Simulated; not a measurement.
System: SrCd, space group Pm-3m (No. 221).

Starting cell:
```xyz
2
Lattice="4.0030 0.0000 0.0000 0.0000 4.0030 0.0000 0.0000 0.0000 4.0030" Properties=species:S:1:pos:R:3 pbc="T T T"
Sr    2.0015    2.0015    2.0015
Cd    0.0000    0.0000    0.0000
```

How it was computed, with an electronic-structure code: one atom of a crystal moved over a plane, all else fixed, by plane-wave density functional theory with PAW datasets, free energies less that of the undisturbed cell. Level: r2SCAN, no spin polarisation.

- wave cutoff: 500 eV
- k mesh: 12×12×12
- occupations: Gaussian
- smearing width: 0.15 eV
- k shift: (0, 0, 0) (mesh steps)
- start: as given
- moved atom: 2
- direction 1: (0.7071, 0.7071, 0) (Cartesian unit vector)
- direction 2: (0, 0, 1) (Cartesian unit vector)

What does the calculation give for the map of the energy change over displacement d2 and displacement d1? The grid: displacement d2 −0.6, −0.3, 0, 0.3, 0.6 Å; displacement d1 −0.6, −0.3, 0, 0.3, 0.6 Å.

At the origin the energy is lower than all eight neighbouring grid points, so a minimum lies at or close to the given structure. The energy change is least, 0.00 eV/cell, at displacement d2 of 0 Å and displacement d1 of 0 Å, and largest, 1.08 eV/cell, at displacement d2 of −0.6 Å and displacement d1 of −0.6 Å (and at equivalent points).

Energy change (eV/cell); rows displacement d1 (Å), columns displacement d2 (Å):
|  | −0.6 | −0.3 | 0 | 0.3 | 0.6 |
| --- | --- | --- | --- | --- | --- |
| −0.6 | 1.08 | 0.60 | 0.44 | 0.60 | 1.08 |
| −0.3 | 0.54 | 0.21 | 0.10 | 0.21 | 0.54 |
| 0 | 0.38 | 0.10 | 0.00 | 0.10 | 0.38 |
| 0.3 | 0.54 | 0.21 | 0.10 | 0.21 | 0.54 |
| 0.6 | 1.08 | 0.60 | 0.44 | 0.60 | 1.08 |

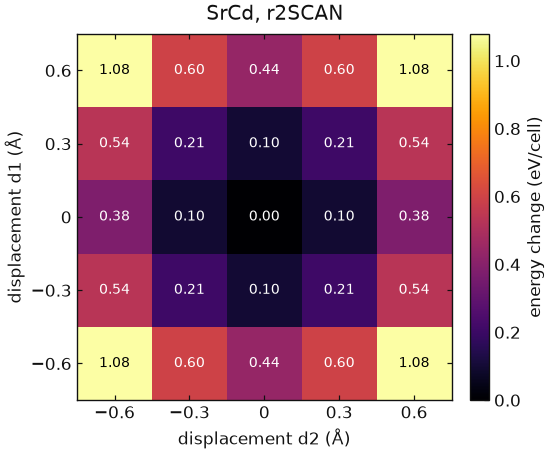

Caveats: reference crystal is not relaxed.

Timing: 9 of the runs behind this (r2SCAN single point; inputs of 2 atoms) took 11 s to 1.8 min of wall time each (median 64 s), on one thread of Arm Neoverse V2. Launch command: `dft run input.yaml --threads 1 --pin off --max-ram 2560MiB --backend cpu --events-out ev --progress --plain --runs-dir out`. The hosts were shared, and the program was a development build.
